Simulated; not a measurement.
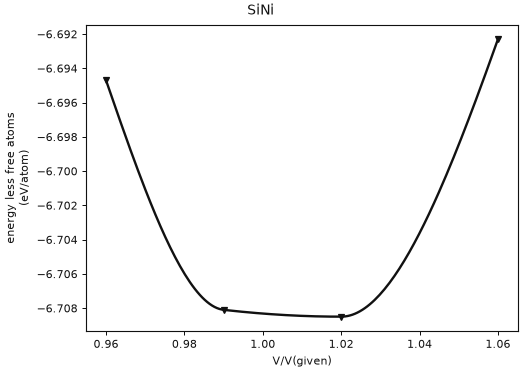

The picture above shows the energy less free atoms against V/V(given) for SiNi, space group Pmmn (No. 59).

Starting cell:
```cif
data_structure
_symmetry_space_group_name_H-M 'P 1'
_symmetry_Int_Tables_number 1
_cell_length_a 3.0266
_cell_length_b 3.2735
_cell_length_c 4.6978
_cell_angle_alpha 90.000
_cell_angle_beta 90.000
_cell_angle_gamma 90.000
_cell_volume 46.54
loop_
_atom_site_label
_atom_site_type_symbol
_atom_site_fract_x
_atom_site_fract_y
_atom_site_fract_z
_atom_site_occupancy
Si1 Si 0.50000 0.50000 0.84230 1
Si2 Si 0.00000 0.00000 0.15770 1
Ni1 Ni 0.50000 0.50000 0.34420 1
Ni2 Ni 0.00000 0.00000 0.65580 1
```

Calculation: periodic Kohn-Sham DFT of a crystal at fixed atoms, scaled to the stated factor times the given cell; pressure positive in compression, energy less spherical unpolarised free atoms. Level: PBE, collinear spin. The state reached is without moments.

```json
{"setting": "method", "value": "all-electron LAPW"}
{"setting": "relativity", "value": "scalar"}
{"setting": "k mesh", "value": "11×10×7"}
{"setting": "occupations", "value": "Fermi–Dirac"}
{"setting": "smearing width", "value": "0.05 eV"}
{"setting": "basis error target", "value": "1 (meV/atom)"}
{"setting": "nucleus", "value": "Gaussian"}
```

V(given) is 11.64 Å³/atom.

From this curve and the settings, what does the calculation give for the pressure at the same points?

The pressure falls from 9.4 GPa at V/V(given) 0.96 to −8.4 GPa at 1.06, and changes sign near 1.01.

```tsv
V/V(given)	pressure (GPa)
0.96	9.4
0.99	3.0
1.02	-2.5
1.06	-8.4
```

Keep in mind: the moment on Ni can depend on the start; the atomic fractions, and in a volume scan the shape, are frozen while scaling, which makes layered, chain and framework solids too stiff.

Time and hardware: 4 timed runs behind this (inputs of 4 atoms) needed 1.7 min of wall time each, on one thread of Intel Xeon 6975P-C (Granite Rapids). Launch command: `dft run input.yaml --threads 1 --pin off --max-ram 6144MiB --backend cpu --events-out ev --progress --plain --runs-dir out`. The hosts were shared with other jobs. The program was a development build.
